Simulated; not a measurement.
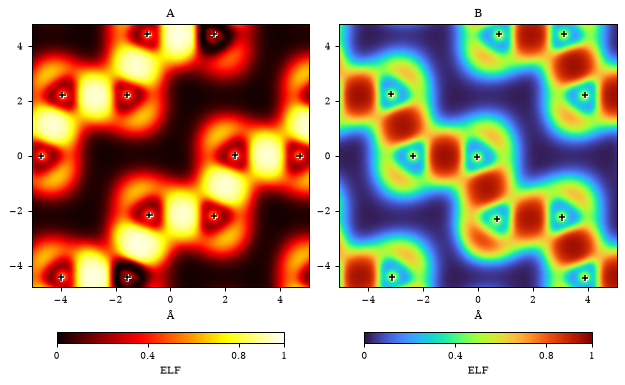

The ELF of 2 systems, each on a plane through atoms (crosses mark nuclei in the plane).

Theory: DFT PBEsol, scalar-relativistic, plane waves, PAW.

System 1: Si (cell with a defect), the (010) plane of the calculation cell. Spin-polarised.

```
Si
1.0
    -5.43383    5.43383   -5.43383
     5.43383   -5.43383   -5.43383
    -5.43383   -5.43383    5.43383
Si
31
Direct
  0.75283 0.50000 0.99658
  0.50000 0.50000 0.25000
  0.24658 0.25283 0.75000
  0.24658 0.50000 0.50283
  0.00000 0.25283 0.99658
  0.75342 0.25342 0.25625
  0.50000 0.00000 0.75000
  0.50625 0.25342 0.50342
  0.24717 0.99375 0.99717
  0.00000 0.00000 0.25000
  0.75283 0.74658 0.75000
  0.75342 0.00625 0.50342
  0.49375 0.74717 0.99717
  0.24717 0.74717 0.24375
  0.00000 0.74658 0.50283
  0.23362 0.73362 0.98362
  0.00000 0.74847 0.25056
  0.75153 0.75209 0.50153
  0.50056 0.50000 0.99847
  0.50056 0.74847 0.75000
  0.24847 0.50000 0.25056
  0.00000 0.50000 0.51638
  0.75153 0.25153 0.00209
  0.76638 0.50000 0.75000
  0.49944 0.24791 0.24944
  0.25209 0.25153 0.50153
  0.00000 0.00056 0.99847
  0.00000 0.26638 0.75000
  0.74791 0.99944 0.24944
  0.49944 0.99944 0.49791
  0.24847 0.00056 0.75000
```

System 2: AlSi₃₁ (cell charge −1, with a compensating background) (cell with a defect), the (011̄) plane of the calculation cell. 

Match each panel to its system.

Answer. Panel A is system 2, AlSi₃₁: the plane holds Al and Si. Si–Si (2.34 Å): the ELF peaks at about 0.95 between the atoms; a shared electron pair. Panel B is system 1, Si: the plane holds Si. Si–Si (2.35 Å): the ELF peaks at about 0.95 between the atoms.

Of two timed runs behind this (PBEsol relaxation; inputs of 31 to 32 atoms), the shorter took 23 s of wall time and the longer 52 s, on 4 threads of Arm Neoverse V1. Launch command: `dft run input.yaml --threads 4 --pin off --max-ram 6144MiB --backend cpu --events-out ev --progress --plain --runs-dir out`. The hosts were shared, so the times are rough. The program was a development build.
